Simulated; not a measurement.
**C: geometry relaxation (part 2 of 3)**

The same run, continued: C (slab, 8 atoms in the cell); DFT PBEsol, scalar-relativistic, plane waves, PAW, no spin polarisation; cutoff 420 eV, 12×12×1 k-mesh, Gaussian smearing of 0.05 eV. The structure derives from an entry of the Crystallography Open Database. The input holds or restrains some coordinates. It belongs to a series of runs on one base structure; here: clean slab, lower half held.

Geometry of the input (Å; fractional positions):
```
2.4988  0.0000  0.0000
-1.2494  2.1640  0.0000
0.0000  0.0000  23.7639
C  0.3333  0.6667  0.3577
C  0.6667  0.3333  0.3797
C  0.6667  0.3333  0.4452
C  0.3333  0.6667  0.4672
C  0.3333  0.6667  0.5328
C  0.6667  0.3333  0.5548
C  0.6667  0.3333  0.6203
C  0.3333  0.6667  0.6423
```

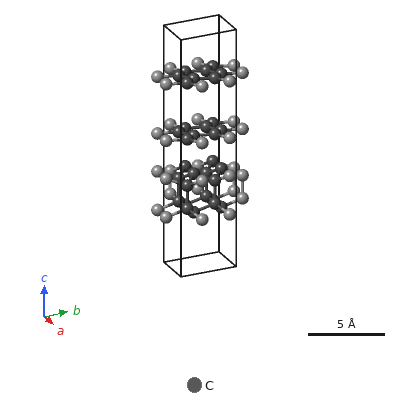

The geometry at step 20 of the log (ball-and-stick view of the 2 × 2 repeat of the cell, with the vacuum cut short, seen slightly off an axis; neighbours outside the cell are drawn fainter).

Output, continued
```
relax step  15: F+E_penalty+E_count = -1969.03736482 eV  Δ(F+E_penalty+E_count) = -1.119e-3 eV  max|allowed force component| = 4.594e-2 eV/Å  Δτ_max = 0.0466 Å  (9 SCF iters, dr2 threshold 1.26e-6 eV, accepted)
SCF 16 converged in 10 iterations: F = -1969.039936 eV  dr2 = 1.45e-8
relax step  16: F+E_penalty+E_count = -1969.03993563 eV  Δ(F+E_penalty+E_count) = -2.571e-3 eV  max|allowed force component| = 6.256e-2 eV/Å  Δτ_max = 0.1964 Å  (10 SCF iters, accepted)
SCF 17 converged in 10 iterations: F = -1969.045482 eV  dr2 = 3.35e-8
relax step  17: F+E_penalty+E_count = -1969.04548161 eV  Δ(F+E_penalty+E_count) = -5.546e-3 eV  max|allowed force component| = 9.003e-2 eV/Å  Δτ_max = 0.1975 Å  (10 SCF iters, accepted)
SCF 18 converged in 9 iterations: F = -1969.059557 eV  dr2 = 6.74e-8
relax step  18: F+E_penalty+E_count = -1969.05955732 eV  Δ(F+E_penalty+E_count) = -1.408e-2 eV  max|allowed force component| = 1.843e-1 eV/Å  Δτ_max = 0.1915 Å  (9 SCF iters, dr2 threshold 8.10e-6 eV, accepted)
SCF 19 converged in 7 iterations: F = -1969.068799 eV  dr2 = 5.28e-6
relax step  19: F+E_penalty+E_count = -1969.06879874 eV  Δ(F+E_penalty+E_count) = -9.241e-3 eV  max|allowed force component| = 3.439e-1 eV/Å  Δτ_max = 0.1952 Å  (7 SCF iters, dr2 threshold 3.39e-5 eV, accepted)
SCF 20 converged in 7 iterations: F = -1969.082002 eV  dr2 = 2.39e-6
relax step  20: F+E_penalty+E_count = -1969.08200167 eV  Δ(F+E_penalty+E_count) = -1.320e-2 eV  max|allowed force component| = 9.934e-2 eV/Å  Δτ_max = 0.1106 Å  (7 SCF iters, dr2 threshold 1.00e-4 eV, accepted)
SCF 21 converged in 12 iterations: F = -1969.086805 eV  dr2 = 4.07e-9
relax step  21: F+E_penalty+E_count = -1969.08680524 eV  Δ(F+E_penalty+E_count) = -4.804e-3 eV  max|allowed force component| = 2.003e-1 eV/Å  Δτ_max = 0.1915 Å  (12 SCF iters, accepted)
SCF 22 converged in 7 iterations: F = -1969.087920 eV  dr2 = 7.05e-7
relax step  22: F+E_penalty+E_count = -1969.08792006 eV  Δ(F+E_penalty+E_count) = -1.115e-3 eV  max|allowed force component| = 4.818e-2 eV/Å  Δτ_max = 0.0225 Å  (7 SCF iters, dr2 threshold 3.35e-6 eV, accepted)
SCF 23 converged in 9 iterations: F = -1969.088199 eV  dr2 = 1.86e-9
relax step  23: F+E_penalty+E_count = -1969.08819855 eV  Δ(F+E_penalty+E_count) = -2.785e-4 eV  max|allowed force component| = 9.445e-3 eV/Å  Δτ_max = 0.0483 Å  (9 SCF iters, accepted)
SCF iter   1: F=—  HF=-1969.109335 eV  |F-HF|=—  |Δ(HF+E_count)|=         —  Δρ=8.05e-3  dr2=6.33e-2  ethr=2.00e-3  p=0.040 e·Å  D=5.66e-2 V/Å  ΔV_dip=-1.34 eV  dr2_dipole=3.66e-3  V_vac-E_F(+/−)=4.51/5.85 eV  ⟨swp⟩=3.9  Hψ=1351  notcnv=0  defer=42
efield: sawtooth ramp at fractional position 0.9800 (handed on by an earlier solve), width 0.0400; the density the first Hamiltonian is built on has a dipole p = 0.040 e·Å; the dipole correction subtracts the counter field D = 5.66e-2 V/Å, which shifts the + side's vacuum level by -1.34 eV against the − side's; the planar-averaged density in the ramp window peaks in size at 1.3e-6 e/Å³
preconditioner: auto → LDOS  [insulator: Δε(μ)=0.086 eV  Ē_g=14.604 eV  σ=0.050 eV  W_gap=0.75  n_scr=16 (ndim 8)  ℏωp=18.5 eV  f_vac=0.475  D(μ)=0.97/eV (n_scr^D=8)  ε∞_Penn≈2.6  β→1.0]
SCF iter   2: F=—  HF=-1969.105601 eV  |F-HF|=—  |Δ(HF+E_count)|=   3.73e-3  Δρ=4.12e-3  dr2=6.34e-2  ethr=1.98e-4  p=0.027 e·Å  D=3.84e-2 V/Å  ΔV_dip=-0.91 eV  dr2_dipole=1.61e-2  V_vac-E_F(+/−)=4.92/5.83 eV  ⟨swp⟩=3.3  Hψ=1080  notcnv=0  defer=55
SCF iter   3: F=—  HF=-1969.088534 eV  |F-HF|=—  |Δ(HF+E_count)|=   1.71e-2  Δρ=6.56e-4  dr2=2.16e-3  ethr=1.98e-4  p=0.042 e·Å  D=5.92e-2 V/Å  ΔV_dip=-1.41 eV  dr2_dipole=2.89e-6  V_vac-E_F(+/−)=4.44/5.84 eV  ⟨swp⟩=2.8  Hψ=744  notcnv=0  defer=55
SCF iter   4: F=—  HF=-1969.088497 eV  |F-HF|=—  |Δ(HF+E_count)|=   3.67e-5  Δρ=9.59e-4  dr2=5.85e-3  ethr=6.73e-6  p=0.040 e·Å  D=5.63e-2 V/Å  ΔV_dip=-1.34 eV  dr2_dipole=7.53e-4  V_vac-E_F(+/−)=4.51/5.85 eV  ⟨swp⟩=2.1  Hψ=699  notcnv=0  defer=55
SCF iter   5: F=—  HF=-1969.088338 eV  |F-HF|=—  |Δ(HF+E_count)|=   1.60e-4  Δρ=2.27e-4  dr2=2.21e-4  ethr=6.73e-6  p=0.040 e·Å  D=5.62e-2 V/Å  ΔV_dip=-1.34 eV  dr2_dipole=5.36e-5  V_vac-E_F(+/−)=4.51/5.84 eV  ⟨swp⟩=1.3  Hψ=415  notcnv=0  defer=55
SCF iter   6: F=—  HF=-1969.088322 eV  |F-HF|=—  |Δ(HF+E_count)|=   1.60e-5  Δρ=4.45e-5  dr2=5.16e-6  ethr=6.91e-7  p=0.040 e·Å  D=5.65e-2 V/Å  ΔV_dip=-1.34 eV  dr2_dipole=2.89e-7  V_vac-E_F(+/−)=4.50/5.84 eV  ⟨swp⟩=1.6  Hψ=488  notcnv=0  defer=55
SCF iter   7: F=—  HF=-1969.088316 eV  |F-HF|=—  |Δ(HF+E_count)|=   5.34e-6  Δρ=1.50e-5  dr2=7.86e-7  ethr=1.61e-8  p=0.040 e·Å  D=5.65e-2 V/Å  ΔV_dip=-1.34 eV  dr2_dipole=1.51e-7  V_vac-E_F(+/−)=4.50/5.84 eV  ⟨swp⟩=2.1  Hψ=657  notcnv=0  defer=54
iter 8 did not close the SCF: its close was put off until two iterations running show no level that it waits for move by more than its bar (scf_convergence_deferred on its scf_iter line)
SCF iter   8: F=-1969.088317 eV  HF=-1969.088317 eV  |F-HF|=1.54e-8  |Δ(HF+E_count)|=   3.13e-7  Δρ=4.69e-6  dr2=8.89e-8  ethr=3.13e-10  p=0.040 e·Å  D=5.65e-2 V/Å  ΔV_dip=-1.34 eV  dr2_dipole=2.21e-8  V_vac-E_F(+/−)=4.50/5.84 eV  ⟨swp⟩=18.0  Hψ=4098  notcnv=0
iter 9 did not close the SCF: its close was put off until two iterations running show no level that it waits for move by more than its bar (scf_convergence_deferred on its scf_iter line)
SCF iter   9: F=-1969.088317 eV  HF=-1969.088317 eV  |F-HF|=6.95e-9  |Δ(HF+E_count)|=   1.04e-7  Δρ=9.63e-7  dr2=9.64e-10  ethr=2.78e-10  p=0.040 e·Å  D=5.65e-2 V/Å  ΔV_dip=-1.34 eV  dr2_dipole=8.80e-13  V_vac-E_F(+/−)=4.50/5.84 eV  ⟨swp⟩=11.2  Hψ=3339  notcnv=0
SCF iter  10: F=-1969.088317 eV  HF=-1969.088317 eV  |F-HF|=1.47e-10  |Δ(HF+E_count)|=   7.09e-9  Δρ=2.92e-7  dr2=1.59e-10  ethr=3.01e-12  p=0.040 e·Å  D=5.65e-2 V/Å  ΔV_dip=-1.34 eV  dr2_dipole=4.01e-11  V_vac-E_F(+/−)=4.50/5.84 eV  ⟨swp⟩=7.7  Hψ=2804  notcnv=0
SCF 24 converged in 10 iterations: F = -1969.088317 eV  dr2 = 1.59e-10
relax step  24: F+E_penalty+E_count = -1969.08831666 eV  Δ(F+E_penalty+E_count) = -1.181e-4 eV  max|allowed force component| = 5.478e-3 eV/Å  Δτ_max = 0.0576 Å  (10 SCF iters, accepted)
```

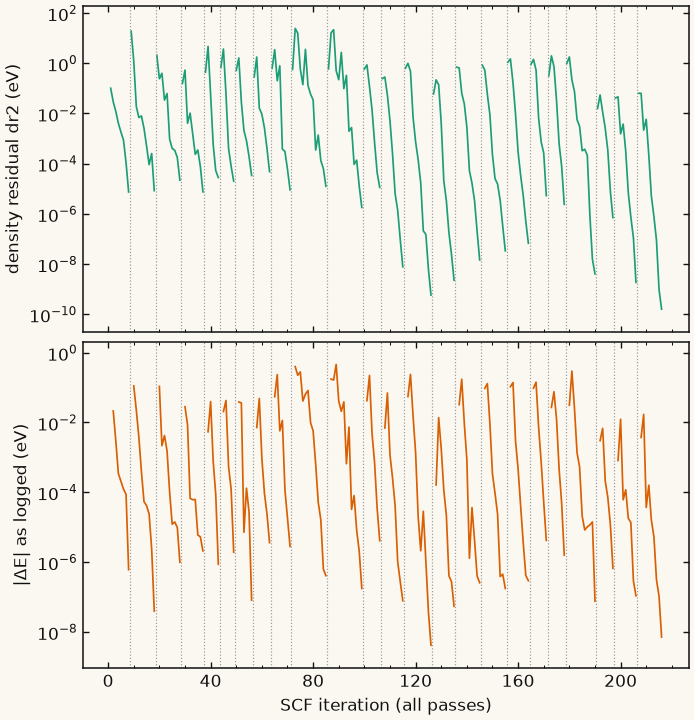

Convergence of the self-consistent field: density residual dr2 and size of the energy change against the SCF iteration. The dotted lines part the SCF passes of the relaxation: geometry steps, rejected trials and re-solves on a re-selected basis. The 24 passes take 6 to 14 iterations each, 216 in all.

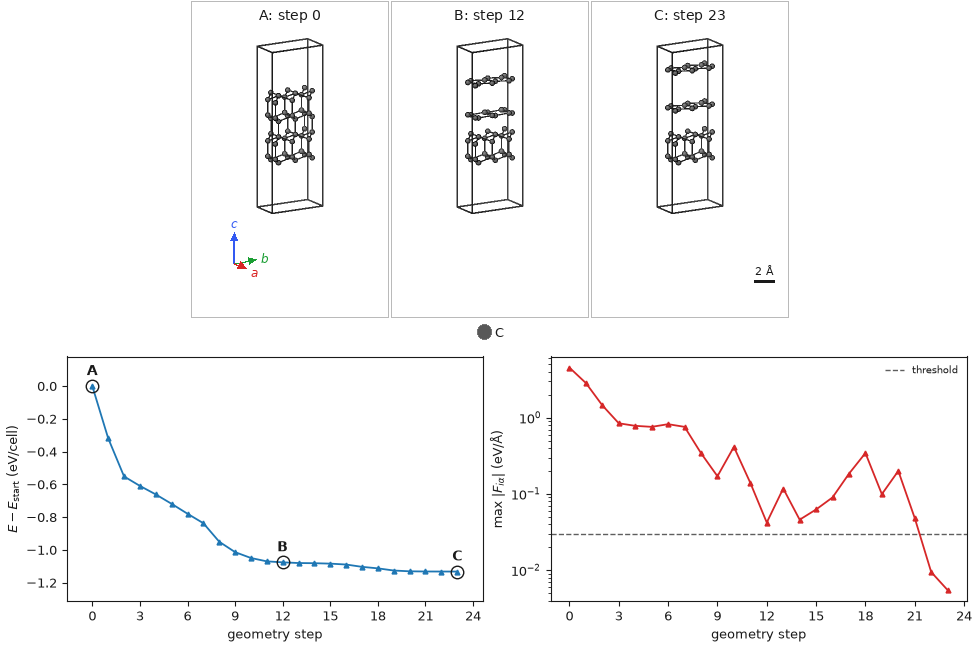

Frames of the restrained relaxation (ball-and-stick view of the 2 × 3 repeat of the cell, with the vacuum cut short, seen slightly off an axis) above the curves, on which the letters mark them (the first geometry is step 0 here and step 1 in the log).

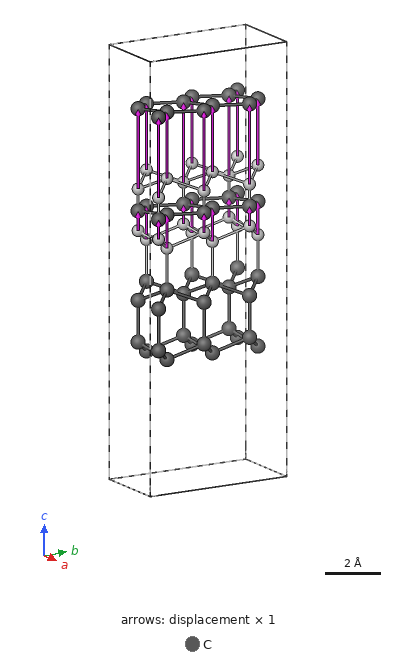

Start (faint) and end (solid) with the displacements as pink arrows, at true length (ball-and-stick view of the 2 × 3 repeat of the cell, with the vacuum cut short, seen slightly off an axis). After 23 geometry steps the energy has fallen by 1.131 eV per cell of the calculation. Largest force component left free by the constraints: 4.5 eV/Å at the start, 0.0055 eV/Å at the end. The largest move is that of C7, 3.00 Å. The lattice vectors keep their values. Among the contacts that change: C6–C7 1.558 → 3.818 Å, C4–C5 1.558 → 2.804 Å, C5–C6 1.534 → 1.443 Å. Near contacts open: C4–C5 (1.56 → 2.80 Å), C6–C7 (1.56 → 3.82 Å). Among the angles that change: C6–C5–C6 109.0° → 120.0°. (Atoms are counted from 1 in the order of the input.)

```
WARN: The output density's exchange-correlation potential varies sharply where the density is thin. Do not read a vacuum level from v_tot or v_xc, or from such a field of the output density. On a cell that repeats whose density bears no net charge and no dipole along the vacuum's axis use v_es (v_loc + v_h of the components); under efield.dipole_correction with no amplitude use v_es + v_field, which holds any external_charges[].barrier, or the levels of the report's work_function block, which leave it out; under a non-zero efield.amplitude the vacuum is tilted and has no level; on a cell that repeats and bears such a dipole with no correction it is tilted too, and efield.dipole_correction with no amplitude gives each side of its ramp a level where efield: is served; in a cell that repeats whose density bears a net charge (total_charge, or a fill off its count) it is curved and has none; of a slab under crystal.periodic whose density bears no net charge use v_es, which has a level on each side, short of where the two are joined; of another it falls or rises all the way out and has none; of a slab beside external_charges read slab_vacuum_level instead, which it has where they leave it neutral. The grid or the basis barely resolves most such structure, and the values can differ between equally converged runs; as a rule a tighter scf.convergence.dr2_threshold does not remove it. Where the density itself ripples (under the LDA too) a higher basis.ecutwfc lessens it. The files hold the spikes' plane waves up to the density's cutoff. Files: v_tot_of_output_density and the like, and their columns of v_z.tsv (output.write_potential); v_xc_of_output_density and the like, and their columns of v_comp_z.tsv (output.write_potential_components). Measured: with its Gaussian average of σ = 0.25 Å subtracted twice, the exchange-correlation potential is over 0.1 eV at 94 of the grid points where the equally averaged density (valence and model cores) is under 1e-3 e/Å³, and 0.231 eV at the most among them, at an averaged density of 7.6e-8 e/Å³. The input density's (outcome.potential() and, of a run that writes arrays, v_tot and v_xc) is over 0.1 eV, so measured, at 33 points of its own thin density, 0.295 eV at the most. See output.write_potential in the manual, Limitations
SCF converged after 10 iterations
Free energy (F): -1969.088317 eV
Harris-Foulkes:  -1969.088317 eV  (|F-HF|=1.47e-10)
Internal energy: -1969.087094 eV  (E = F + TS)
E sigma→0 (E₀):  -1969.087705 eV
Entropy (-TS):   -0.001223 eV (-0.153 meV/atom)
Fermi energy:    1.256788 eV
Dipole field:    D = 0.056455 V/Å  (p = 0.040092 e·Å, saw-weighted, corrected)
Work function:   Φ+ = 4.5022 eV   Φ− = 5.8439 eV
Levels:          The Fermi level and band energies are counted from a zero that moves with the ramp; work functions are not
--- Per-component energies (eV) ---
  E_band       = -231.409644
  E_kinetic    = 714.190211
  E_local      = -18619.455128  (includes V_loc(G=0)·N_el)
  E_nonlocal   = 215.981422
  E_hartree    = 8991.304458
  E_xc         = -378.458974
  E_vxc        = -470.379894  (∫ρ·V_xc dr)
  E_paw        = -761.482158  (= ΣΔE_a)
  E_vpaw       = -52.672405  (= ΣTr[D̂ρ^β])
  E_aug_tail   = 0.000059  (compensation charges beyond the density's cutoff)
  E_efield     = 0.001132  (sawtooth field / dipole correction)
  E_vefield    = -1.682066  (∫n·V_field dr)
  E_ewald      = 7868.663081
  E_core_change = 0.168804  (= ΣΔE_core)
  E_smearing   = -0.001223  (= −TS)
  E_closure    = -0.000000  (closes the sum)
  Σ components = -1969.088317   (vs F -1969.088317, Δ=0.00e0)
--- Forces (eV/Å), atoms counted from 1 ---
  atom   1  C     -0.00000000    -0.00000000     4.31021520
  atom   2  C      0.00000000     0.00000000    -5.87905045
  atom   3  C      0.00000000     0.00000000     5.77866993
  atom   4  C     -0.00000000    -0.00000000    -4.21028136
  atom   5  C     -0.00000000    -0.00000000    -0.00547828
  atom   6  C      0.00000000     0.00000000     0.00495237
  atom   7  C      0.00000000     0.00000000    -0.00090130
  atom   8  C     -0.00000000    -0.00000000     0.00187891
  max |Σ_I F_I| component: 5.03e-6 eV/Å
--- Band table (eV; the first three rows and the last of 19) ---
  k-point 0: bands = ["-18.9886", "-17.8909", "-17.8345", "-15.7459", "-8.6957", "-6.3096", "-5.8296", "-1.7242", "-1.7242", "-1.7068", "-1.7068", "-1.3924", "-0.4987", "-0.4987", "1.2038", "1.2038", "2.8540", "5.0718", "6.4675", "6.9737", "7.5802", "8.1527", "8.1527", "8.8713"]
  k-point 1: bands = ["-18.8166", "-17.7303", "-17.6745", "-15.5828", "-8.5400", "-6.1205", "-5.6439", "-2.3665", "-2.3482", "-2.0514", "-2.0341", "-1.3604", "-1.2590", "-0.8426", "0.5018", "0.8760", "2.9049", "5.2833", "6.6743", "7.1551", "7.7911", "8.1459", "8.6448", "9.0939"]
  k-point 2: bands = ["-18.3029", "-17.2503", "-17.1963", "-15.0952", "-8.0905", "-5.5598", "-5.0938", "-3.9788", "-3.9584", "-3.3276", "-2.8192", "-2.8021", "-1.6355", "-1.4558", "-0.6071", "0.1152", "2.8302", "5.9150", "7.2776", "7.5814", "8.1391", "8.4301", "9.2792", "9.3031"]
```

A run of the PBEsol relaxation behind this (8 atoms in its input) took 4.2 min (wall time) on 2 threads of AMD EPYC (Zen 3), with a peak memory of 0.38 GiB. Command: `dft run input.yaml --threads 2 --pin off --max-ram 5120MiB --backend cpu --events-out ev --progress --plain --runs-dir out`. The host was shared with other jobs. The program was a development build.
